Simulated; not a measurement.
A structure file:

Space group I4/mmm (No. 139). a = 3.200 Å, b = 3.200 Å, c = 7.861 Å, α = 90.00°, β = 90.00°, γ = 90.00°
```tsv
atom	site	symmetry	x	y	z
Si	4e	4mm	0.0000	0.0000	0.3330
Mo	2a	4/mmm	0.0000	0.0000	0.0000
```

Work out the structure from the coordinates.

This is Si2Mo. Space group: I4/mmm (No. 139). Lattice: body-centred tetragonal. With Z = 2, the cell contains 4 Si, 2 Mo. About every Mo there are ten Si at 2.62 Å. Not all metal-metal contacts are counted. The bonds build a three-dimensional framework.

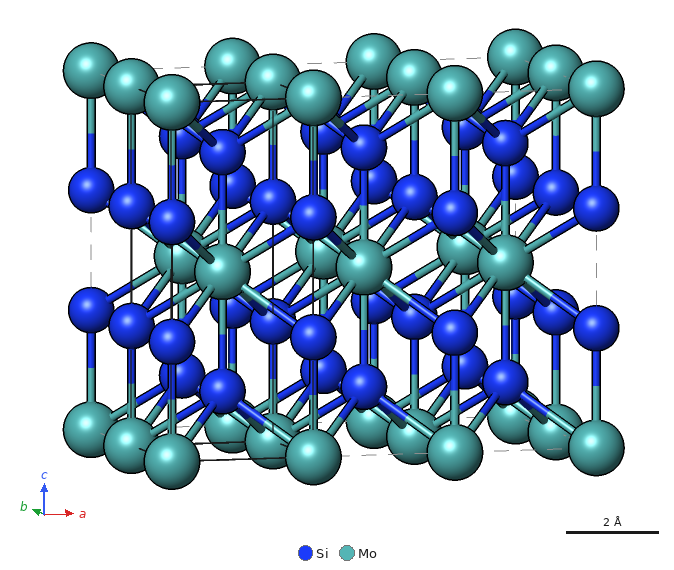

We look at a ball-and-stick model of the crystal slightly off an axis. The drawing covers 3×2×1 cells, and the solid lines enclose one conventional unit cell.

Source of the structure: a structure as deposited in the Crystallography Open Database. Earlier steps of the study may have refined or changed the cell and positions. An electronic-structure calculation with the program was run on it.

Run time: the run behind this (3 atoms in its input) took 85 s of wall time on one thread (processor not recorded). The program was a development build.
